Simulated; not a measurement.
**SnSb: densities and their changes**

Space group R-3m.

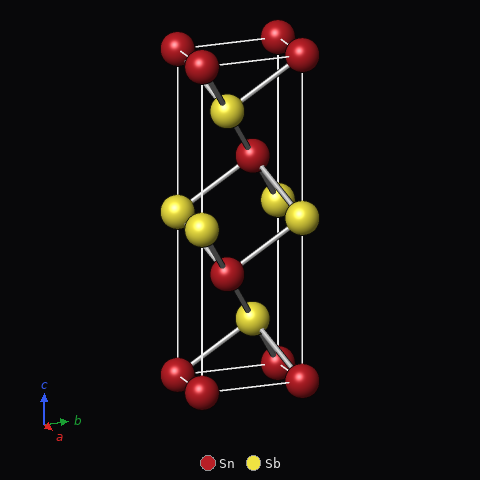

The conventional cell.

```cif
data_structure
_symmetry_space_group_name_H-M 'P 1'
_symmetry_Int_Tables_number 1
_cell_length_a 4.3068
_cell_length_b 4.3068
_cell_length_c 10.7212
_cell_angle_alpha 90.000
_cell_angle_beta 90.000
_cell_angle_gamma 120.000
_cell_volume 172.22
loop_
_atom_site_label
_atom_site_type_symbol
_atom_site_fract_x
_atom_site_fract_y
_atom_site_fract_z
_atom_site_occupancy
Sn1 Sn 0.00000 0.00000 0.00000 1
Sn2 Sn 0.66667 0.33333 0.33333 1
Sn3 Sn 0.33333 0.66667 0.66667 1
Sb1 Sb 0.33333 0.66667 0.16667 1
Sb2 Sb 0.00000 0.00000 0.50000 1
Sb3 Sb 0.66667 0.33333 0.83333 1
```

The calculation used DFT r2SCAN, scalar-relativistic, plane waves, PAW.

Core electrons are frozen (PAW), so the maps are meaningful between the atoms, not at the nuclei.

## 1. Bonding charge

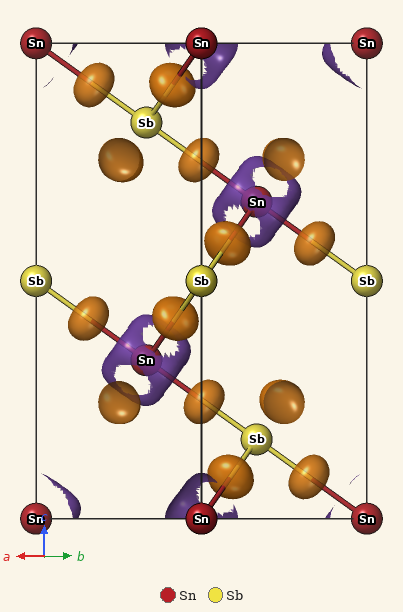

Bonding charge density, ρ(crystal) − Σ ρ(neutral atoms): orange surfaces at +0.03 and purple ones at −0.03 e/Å³, in the conventional cell seen along [110] (the regions close to the nuclei are left out). Cores are masked to 0.9 Å (Sn) and 0.9 Å (Sb).

Question: What does the deformation density say about the bonding?

Answer: Sb–Sn (3.06 Å): Δρ is +0.05 e/Å³ at the midpoint.
- Over the whole cell, outside the masked cores, the largest gain, 0.05 e/Å³, lies 1.5 Å from an antimony nucleus and 1.5 Å from a tin one, and the largest loss lies at the edge of the masked core of Sn.
- The rearranged charge, half the integral of |Δρ|, is about 0.18 e an atom.
- Bader charges: Sn +0.37 and Sb −0.37 e.

## 2. Moving an atom

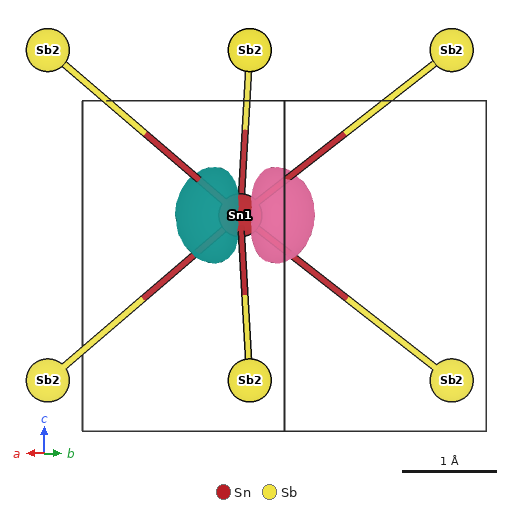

SnSb: one atom of the 2-atom cell (and its periodic copies) was moved a little. Density after less density before, teal at +0.8 and pink at −0.8 e/Å³, seen along [110]; cell a = 4.35 Å, b = 4.35 Å, c = 4.35 Å, α = 59.29°, β = 59.29°, γ = 59.29°. The lobes lie largely inside the PAW sphere, where the density is a smoothed one.

Question: Which atom moved, and which way?

Answer: Sn1 moved towards the teal lobe, to the left in the picture. In the run the shift was 0.10 Å along [1 −1 0] in the axes of the cell drawn.

Question: What restoring force does the calculation give for this move?

Answer: The force on it changes by 0.13 eV/Å along the move, against it: a stiffness of about 1.3 eV/Å² for this sublattice shift.

## 3. Change of volume

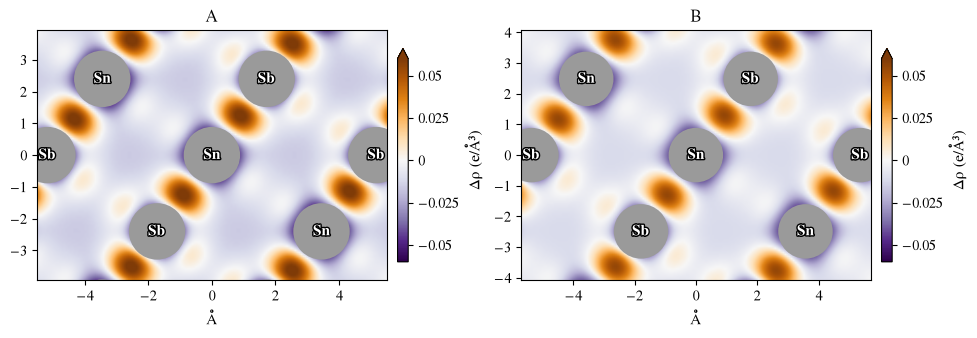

SnSb: deformation density on the (110) plane of the conventional cell at two volumes, with the same fractional coordinates and one colour scale. Grey discs cover the cores. Panel A has 90 % of the volume of panel B.

Question: How do bonds, bonding charge and pressure respond to this change of volume?

Answer: From B to A, Sb–Sn goes from 3.06 to 2.96 Å, and Δρ at its midpoint from +0.05 to +0.06 e/Å³.
The pressure is 0.3 GPa in B and 8.3 GPa in A.
Bader charges stay at Sn +0.37 and Sb −0.37 e.
The rearranged charge is 0.18 e an atom in B and 0.19 e in A.

## 4. Putting it together

The two pressures give a mean stiffness −ΔP/Δln V of about 76 GPa over this range, with the atoms held at their fractional positions.

Time and hardware: 3 timed runs behind this (inputs of 2 atoms) took 16 to 35 s of wall time each, on one thread of Intel Xeon Platinum 8559C (Emerald Rapids). Launch command: `dft run input.yaml --threads 1 --pin off --max-ram 2560MiB --backend cpu --events-out ev --progress --plain --runs-dir out`. The hosts were shared with other jobs. The program was a development build.
